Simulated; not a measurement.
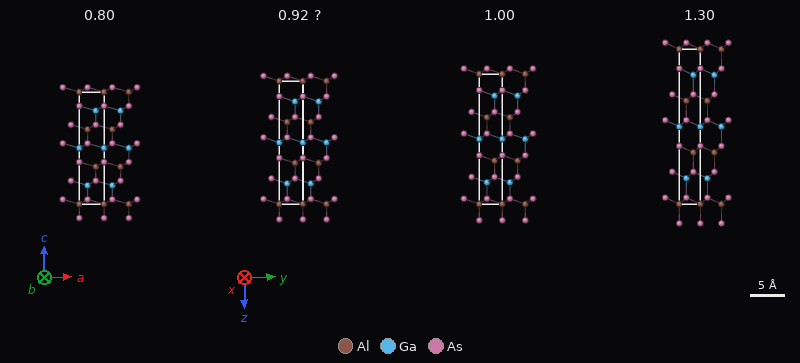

Energy scan for solid AlGaAs₂ (R3m), in which the ratio of the cell's length along z to its lengths across, counted as 1 for the reference, is changed at fixed volume (a c/a path), with the atoms kept at their fractional coordinates. x, y and z are the Cartesian axes of the input. The picture is a ball-and-stick view of the conventional cell (3 times the calculation's cell), repeated 2 × 2 × 1 with one cell outlined, seen along the b axis. Lengths and directions refer to the drawn axes.

Method: DFT r2SCAN, scalar-relativistic, plane waves, PAW. Settings: plane-wave cutoff 500 eV; k-point mesh 12 × 12 × 12; occupations gaussian; smearing width 0.2 eV; no spin polarisation. Energies (free energies at the smearing named) are counted from the cell as listed in its source, which wasn't relaxed.

| axial ratio over its reference value | energy change (meV/atom) |
| --- | --- |
| 0.80 | 456 |
| 0.85 | 230 |
| 0.92 | ? |
| 0.96 | 13 |
| 1.00 | 0 |
| 1.05 | 17 |
| 1.10 | 62 |
| 1.20 | 213 |
| 1.30 | 411 |

Fill in the missing row.

A straight line between the two neighbours gives 92 meV/atom. A cubic through the four nearest rows (0.80, 0.85, 0.96, 1.00) gives, with Lagrange weights, (−0.1400)(456) + (0.4655)(230) + (0.9545)(13) + (−0.2800)(0) = 56 meV/atom. The calculation gives 57 meV/atom, so the cubic is 1 meV/atom too low and the straight line 35 meV/atom too high, as the curve bends upwards here.

The whole profile:

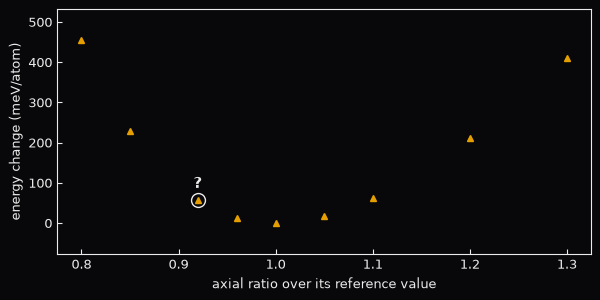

Timing: 9 of the runs behind this (r2SCAN single point; inputs of 4 atoms) took 77 s to 1.7 min of wall time each (median 83 s), on one thread of Intel Xeon at 2.7 GHz. Launch command: `dft run input.yaml --threads 1 --pin off --max-ram 2560MiB --backend cpu --events-out ev --progress --plain --runs-dir out`. The hosts were shared, and the program was a development build.
